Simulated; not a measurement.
# Single-point calculation of Ni2Si (part 2 of 2)

The same run, continued: Ni2Si (slab, 24 atoms in the cell); DFT, PBEsol, plane waves, PAW, no spin polarisation; cutoff 120 eV, 9×7×1 k-mesh, Gaussian smearing of 0.1 eV. The structure derives from an entry of the Crystallography Open Database. Some settings of this run were made unusual or wrong on purpose.

Geometry of the input (Å; fractional positions):
```
3.8685  0.0000  0.0000
0.0000  4.9170  0.0000
0.0000  0.0000  27.2840
Si 0.0000  0.7500  0.2749
Ni 0.0000  0.2500  0.2749
Ni 0.5000  0.0000  0.3158
Ni 0.5000  0.5000  0.3158
Si 0.0000  0.2500  0.3567
Ni 0.0000  0.7500  0.3567
Si 0.5000  0.7500  0.3977
Ni 0.5000  0.2500  0.3977
Ni 0.0000  0.0000  0.4386
Ni 0.0000  0.5000  0.4386
Si 0.5000  0.2500  0.4795
Ni 0.5000  0.7500  0.4795
Si 0.0000  0.7500  0.5205
Ni 0.0000  0.2500  0.5205
Ni 0.5000  0.0000  0.5614
Ni 0.5000  0.5000  0.5614
Si 0.0000  0.2500  0.6023
Ni 0.0000  0.7500  0.6023
Si 0.5000  0.7500  0.6433
Ni 0.5000  0.2500  0.6433
Ni 0.0000  0.0000  0.6842
Ni 0.0000  0.5000  0.6842
Si 0.5000  0.2500  0.7251
Ni 0.5000  0.7500  0.7251
```

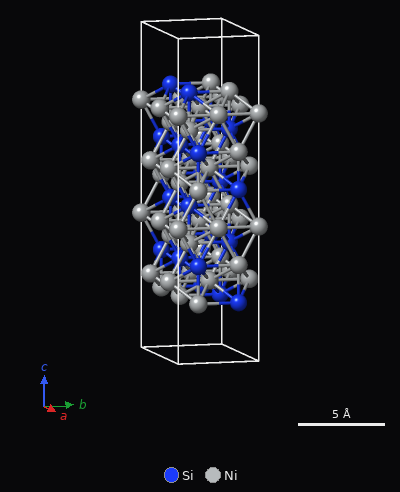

*The structure (ball-and-stick view of the 2 × 1 repeat of the cell, with the vacuum cut short, seen slightly off an axis). An atom can appear more than once, as a periodic image.*

## Output, continued
```
  k-point 0: bands = ["-145.8295", "-145.7159", "-145.6522", "-145.2023", "-144.8689", "-144.4870", "-144.0525", "-143.7705", "-143.1240", "-142.9896", "-142.7876", "-142.7151", "-142.4790", "-142.3797", "-142.2039", "-141.5993", "-97.9052", "-97.8027", "-97.7821", "-97.3668", "-96.3576", "-96.1476", "-96.1207", "-96.0818", "-95.0704", "-94.9653", "-94.6613", "-94.5511", "-94.2318", "-94.1383", "-94.1099", "-94.0488", "-93.8617", "-93.7750", "-93.5822", "-93.0275", "-93.0024", "-92.9849", "-92.8964", "-92.7131",
      "-92.4305", "-92.3876", "-92.2268", "-92.0955", "-91.9177", "-91.8827", "-91.7005", "-91.0841", "-91.0683", "-90.9589", "-90.8805", "-90.3172", "-90.0447", "-90.0058", "-89.8529", "-89.7912", "-89.7635", "-89.3935", "-89.0960", "-89.0912", "-89.0562", "-89.0475", "-89.0033", "-88.3773", "-22.1880", "-21.3384", "-20.3477", "-20.1166", "-19.7722", "-19.6674", "-18.9837", "-18.7781", "-18.4710", "-17.8211", "-17.5135", "-17.0850", "-16.8301", "-16.7246", "-16.5549", "-16.0728",
      "-14.8426", "-14.5388", "-14.5303", "-13.9505", "-13.7594", "-13.7561", "-13.4329", "-13.3920", "-13.0372", "-12.9783", "-12.8565", "-12.0553", "-11.9768", "-11.9718", "-11.9044", "-11.7321", "-11.4734", "-11.2326", "-10.5771", "-10.2459", "-10.0810", "-9.8546", "-9.0845", "-8.7786", "-8.6006", "-8.3045", "-8.0718", "-7.9959", "-7.6849", "-7.2770", "-7.2449", "-7.1978", "-7.1260", "-6.7664", "-6.6628", "-6.3538", "-6.2419", "-6.0315", "-5.7306", "-5.4440",
      "-5.2859", "-5.0128", "-4.8327", "-4.5511", "-4.2603", "-4.2460", "-4.0624", "-4.0423", "-3.9986", "-3.9873", "-3.8774", "-3.5982", "-3.5867", "-3.1011", "-2.9117", "-2.8575", "-2.6080", "-2.4801", "-2.4757", "-2.4071", "-2.2676", "-2.1075", "-1.5230", "-1.3940", "-1.3203", "-0.9895", "-0.9728", "-0.9368", "-0.6533", "-0.4934", "-0.4244", "-0.3874", "-0.2918", "-0.2854", "-0.0650", "0.1312", "0.2308", "0.2428", "0.2917", "0.4110",
      "0.5269", "1.0530", "1.2298", "1.2878", "1.6700", "1.8379", "1.9436", "2.0142", "2.1623", "2.5837", "2.7281", "3.0561", "3.0978", "3.2976", "3.6055", "3.6948", "3.8262", "3.8806", "4.2354", "4.4938", "4.5580", "5.2277", "5.5764", "5.6117", "6.0995", "6.1378", "6.3278", "6.7262", "6.8054", "7.0300", "7.0845", "7.2237"]
  k-point 1: bands = ["-145.7196", "-145.4259", "-145.2849", "-144.9410", "-144.6606", "-144.4964", "-144.2478", "-143.8974", "-142.9870", "-142.8548", "-142.8498", "-142.7158", "-142.6155", "-142.3917", "-141.8384", "-141.7000", "-97.6560", "-97.3437", "-96.3369", "-96.1950", "-95.4573", "-95.1544", "-94.8365", "-94.8043", "-94.7306", "-94.6045", "-94.5283", "-94.3866", "-94.0958", "-94.0457", "-93.7668", "-93.6243", "-93.5685", "-93.1770", "-93.0874", "-93.0671", "-92.9085", "-92.8850", "-92.5563", "-92.5465",
      "-92.1468", "-91.9478", "-91.9391", "-91.9218", "-91.7285", "-91.7093", "-91.4518", "-91.4434", "-91.3906", "-91.3170", "-91.0665", "-90.9542", "-90.7949", "-90.4074", "-90.2263", "-90.1442", "-90.1041", "-89.8282", "-89.7956", "-89.2748", "-89.1849", "-88.9145", "-88.7363", "-88.0443", "-20.1358", "-19.8414", "-19.6353", "-19.5540", "-18.7544", "-18.2048", "-17.9426", "-17.8891", "-17.7355", "-17.3151", "-17.1934", "-16.4920", "-16.4109", "-16.1981", "-16.0516", "-15.0862",
      "-14.9744", "-14.4161", "-13.4448", "-13.4310", "-13.4078", "-12.8203", "-12.6627", "-12.4664", "-12.2888", "-12.2784", "-12.1572", "-11.6502", "-11.6267", "-11.5552", "-11.3862", "-11.2183", "-10.9284", "-10.8824", "-10.1782", "-9.9313", "-9.8432", "-9.3939", "-9.1078", "-8.8783", "-8.7723", "-8.3356", "-8.0844", "-7.9817", "-7.8365", "-7.7475", "-7.3802", "-7.1480", "-6.8323", "-6.7712", "-6.7592", "-6.3940", "-6.3807", "-5.9447", "-5.8590", "-5.6203",
      "-5.6088", "-5.1124", "-5.0423", "-4.8321", "-4.8062", "-4.5041", "-4.2412", "-4.1875", "-4.0833", "-3.7129", "-3.6975", "-3.4346", "-3.3236", "-3.2839", "-3.1780", "-3.0838", "-2.6761", "-2.3852", "-2.1616", "-1.9730", "-1.5633", "-1.4866", "-1.4096", "-1.1559", "-1.0049", "-0.9397", "-0.7506", "-0.4212", "-0.3734", "-0.0833", "-0.0209", "0.0078", "0.0401", "0.2352", "0.3482", "0.4368", "0.5069", "0.8730", "1.0403", "1.1118",
      "1.1194", "1.1946", "1.1976", "1.5929", "1.6131", "1.6357", "1.6861", "1.9496", "2.6664", "2.7126", "2.7236", "2.8175", "3.1382", "3.2587", "3.3618", "3.3946", "3.5151", "4.2406", "4.2903", "4.3403", "4.5443", "4.5742", "4.7461", "5.5559", "5.5832", "5.9152", "6.5766", "6.6453", "6.9635", "7.1712", "7.2120", "7.3764"]
  k-point 2: bands = ["-145.1050", "-145.0273", "-144.8529", "-144.5858", "-144.3420", "-144.0940", "-143.8826", "-143.7328", "-142.8995", "-142.8648", "-142.6022", "-142.5433", "-142.5126", "-142.2611", "-141.6363", "-141.3229", "-95.3584", "-95.3081", "-95.1272", "-95.0769", "-94.5270", "-94.4779", "-94.3146", "-94.2187", "-94.0592", "-93.9618", "-93.8538", "-93.8320", "-93.8050", "-93.6343", "-93.5885", "-93.3422", "-92.7998", "-92.4748", "-92.4655", "-92.3521", "-92.3472", "-92.2459", "-92.0444", "-91.9972",
      "-91.8513", "-91.7039", "-91.5831", "-91.4015", "-91.3084", "-91.0979", "-91.0533", "-91.0497", "-91.0134", "-90.6166", "-90.4446", "-90.4352", "-90.1659", "-89.8093", "-89.7219", "-89.6966", "-89.6963", "-89.5712", "-89.3639", "-88.9715", "-88.7638", "-88.1952", "-87.7761", "-87.1371", "-18.9368", "-17.9767", "-17.9677", "-17.8861", "-16.9887", "-16.9328", "-16.6215", "-16.3956", "-16.2050", "-15.7443", "-15.1944", "-15.0738", "-14.7855", "-14.6625", "-14.3360", "-13.6872",
      "-13.1376", "-12.7936", "-12.6678", "-12.2463", "-11.7020", "-11.6919", "-11.2429", "-10.9452", "-10.9245", "-10.8976", "-10.7343", "-10.1052", "-9.9478", "-9.7110", "-9.4911", "-9.4751", "-9.4687", "-9.1480", "-9.0208", "-8.5210", "-8.5131", "-8.4639", "-8.0566", "-8.0073", "-7.9950", "-7.7621", "-7.1425", "-7.0558", "-6.9767", "-6.6751", "-6.6495", "-6.5977", "-6.4940", "-6.3421", "-5.9051", "-5.7168", "-5.7143", "-5.6576", "-5.1927", "-5.1340",
      "-4.9788", "-4.6520", "-4.4527", "-4.1779", "-3.9797", "-3.8730", "-3.8289", "-3.7396", "-3.6675", "-3.3413", "-3.2803", "-3.0441", "-2.9640", "-2.7880", "-2.3089", "-2.1801", "-2.0523", "-2.0040", "-1.9099", "-1.3307", "-1.2600", "-1.1823", "-0.7691", "-0.4090", "-0.3553", "-0.3322", "-0.0425", "-0.0193", "0.1612", "0.2738", "0.4003", "0.4735", "0.9125", "1.1857", "1.2905", "1.4155", "1.4970", "1.5268", "1.5423", "1.6419",
      "1.8708", "2.0104", "2.0310", "2.1121", "2.1208", "2.3530", "2.4007", "2.5054", "2.8632", "3.0282", "3.1124", "3.2737", "3.3120", "3.4798", "3.6054", "3.6155", "3.9650", "3.9874", "4.0901", "4.1813", "4.3854", "4.4214", "5.1859", "5.4761", "5.8824", "6.0333", "6.1390", "6.4240", "6.9258", "7.1067", "7.3248", "7.4790"]
  k-point 19: bands = ["-144.5783", "-144.5423", "-144.4011", "-144.3046", "-144.1707", "-143.8951", "-143.0792", "-142.9681", "-142.9390", "-142.8620", "-142.3176", "-142.2558", "-142.0426", "-142.0183", "-141.9518", "-141.9083", "-95.3044", "-94.7871", "-94.5870", "-94.4813", "-94.2286", "-94.0492", "-93.7000", "-93.5223", "-93.4977", "-93.3083", "-92.8976", "-92.8151", "-92.7185", "-92.5822", "-92.3842", "-92.1730", "-91.9792", "-91.9683", "-91.8687", "-91.7157", "-91.6322", "-91.4438", "-91.1415", "-91.0118",
      "-90.7111", "-90.5749", "-90.4260", "-90.3922", "-90.3039", "-90.2189", "-90.1767", "-90.1303", "-89.8029", "-89.7721", "-89.6739", "-89.6664", "-89.5870", "-89.3268", "-89.2003", "-89.1428", "-89.0397", "-89.0312", "-88.9391", "-88.7410", "-88.7016", "-88.6745", "-88.5801", "-88.3163", "-15.8001", "-15.5584", "-15.5316", "-15.0146", "-14.8969", "-14.0933", "-13.8929", "-13.8280", "-13.5564", "-13.2504", "-13.2332", "-12.6905", "-12.6458", "-12.4121", "-11.9355", "-11.6896",
      "-11.6363", "-11.5125", "-11.1690", "-11.1116", "-10.7666", "-10.2839", "-9.7924", "-9.6242", "-9.6177", "-9.5938", "-9.4181", "-9.2170", "-8.8332", "-8.7645", "-8.5461", "-8.4459", "-8.2668", "-8.2648", "-8.1702", "-7.9495", "-7.9250", "-7.9225", "-7.6830", "-7.4681", "-7.4035", "-7.3293", "-7.0023", "-6.7395", "-6.5586", "-6.2752", "-6.0415", "-6.0176", "-5.9289", "-5.8126", "-5.6496", "-5.5122", "-5.4669", "-5.2309", "-5.2038", "-5.0362",
      "-4.7810", "-4.7657", "-4.7498", "-4.5521", "-4.1163", "-3.9671", "-3.8063", "-3.6171", "-3.5486", "-3.5199", "-3.1837", "-2.9985", "-2.9162", "-2.8041", "-2.5158", "-2.3318", "-2.2604", "-1.8799", "-1.7269", "-1.5870", "-1.0632", "-0.9080", "-0.5864", "-0.5695", "-0.4045", "-0.2955", "0.0010", "0.3401", "0.3795", "0.7455", "1.0767", "1.2373", "1.2395", "1.5502", "1.5870", "1.7820", "1.9305", "2.2237", "2.2348", "2.3545",
      "2.3603", "2.8800", "2.9002", "3.0665", "3.4912", "3.5458", "3.5937", "3.7363", "3.7610", "3.7853", "3.9364", "4.0815", "4.2108", "4.4673", "4.5868", "4.6235", "4.6954", "4.7057", "5.0078", "5.0140", "5.6200", "5.7071", "6.5545", "6.6009", "6.9308", "6.9978", "7.2704", "7.2965", "7.5887", "7.7188", "7.9952", "8.2427"]
```

## What the run reported

| quantity | value |
| --- | --- |
| outcome | converged |
| electrons treated | 320 |
| free energy | −93422.6713 eV |
| Fermi energy | 1.526 eV |
| gap on the k-point mesh | none (metallic) |
| largest force (length of the vector) | 18.453 eV/Å |
| wall time | 31 s (CPU time 1.9 min) |
| peak memory | 0.87 GiB |

## What went wrong

The input was spoiled on purpose: a cutoff far too low (`basis.ecutwfc`). The plane-wave basis is far from complete, so energies, forces and above all the stress are wrong. The program still converged; that alone doesn't make its numbers results for the intended system. Notes on the run: the cutoff is below the recommended one; the density in the vacuum is higher than it should be, so vacuum levels may be off.

Hardware used: 4 threads of Intel Xeon 6975P-C (Granite Rapids). The host was shared with other jobs. The program was a development build.
